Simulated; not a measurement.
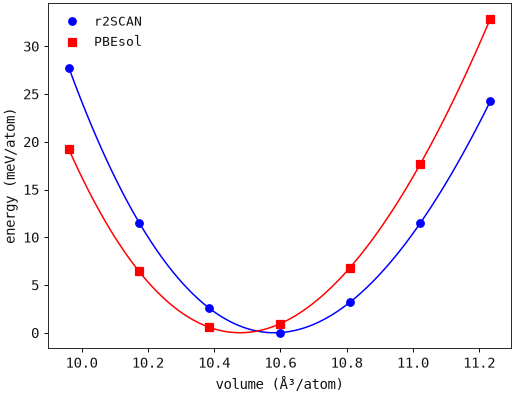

The plot gives the computed energy against volume, with one curve for each functional, for Ni (space group Im-3m).

Method: plane-wave DFT, collinear spins; energies at scaled volumes of the given cell, shape and fractions fixed, counted from the fit's minimum, third-order Birch-Murnaghan fit. All runs: collinear spin.

- k mesh: 13×13×13
- occupations: Fermi–Dirac
- smearing width: 0.05 eV
- potentials: built-in PAW

Settings that differ: r2SCAN: density cutoff 2000 eV, wave cutoff 500 eV; PBEsol: density cutoff 1680 eV, wave cutoff 420 eV.

The numbers behind the figure:

r2SCAN:
```tsv
volume (Å³/atom)	energy (meV/atom)
9.96	27.75
10.17	11.54
10.39	2.57
10.60	0.01
10.81	3.19
11.02	11.45
11.23	24.24
```

PBEsol:
```tsv
volume (Å³/atom)	energy (meV/atom)
9.96	19.20
10.17	6.43
10.39	0.57
10.60	0.91
10.81	6.80
11.02	17.63
11.23	32.85
```

Keep in mind: state may lie high (r2SCAN).

Time and hardware: 16 timed runs behind this needed 8.3 s to 2.5 min of wall time each (median 20 s), on 2 threads of Intel Xeon at 2.5 GHz (Skylake/Cascade Lake). The hosts were shared with other jobs. The program was a development build.
